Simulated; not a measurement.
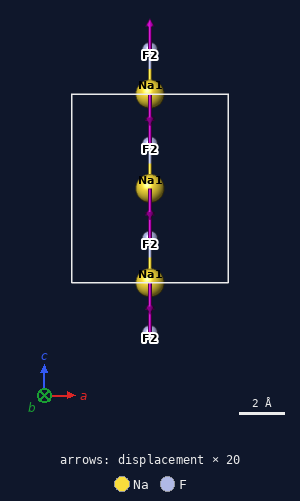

This is a relaxation of a wire of composition NaF. The starting structure is drawn; purple arrows show the displacements (the part carried along by the change of the cell is left out), 20 times their true length.

A ball-and-stick model of the 2 repeat of the cell, with the vacuum cut short, seen along the b axis.

Case: dimerised chain of atoms.

Computed with DFT PBE, scalar-relativistic, plane waves, PAW. Set-up: plane-wave cutoff 420 eV; k-point mesh 1 × 1 × 15; occupations gaussian; smearing width 0.05 eV; collinear spin; cell relaxed at fixed a, b, alpha, beta, gamma; force threshold 0.01 eV/Å; at most 45 steps.

Question: What happened in the run?

Answer: The largest moves relative to the structure's centre, 0.072 Å, are those of Na1 and F2. Largest moves by element: F 0.072 Å, Na 0.072 Å. Along the periodic axis the drawn cell goes c 8.459 → 8.253 Å (−2.4 %). Among the contacts that change: Na1–F2 2.263 → 2.064 Å, Na1–F2 (another image) 1.967 → 2.063 Å. Over 3 accepted moves (4 points after the start) the energy falls by 0.102 eV per cell of the calculation. Largest force component: 1.2 eV/Å at the start, 0.0024 eV/Å at the end. The SCF was repeated once at an unchanged geometry on a basis and grid sized afresh for the cell, which shifted the energy by 1.4 meV per cell of the calculation at most. The program noted that the starting moments weren't kept. The run took 23 s on 2 threads of Arm Neoverse V2, with other jobs on the host, peak memory 0.51 GiB.
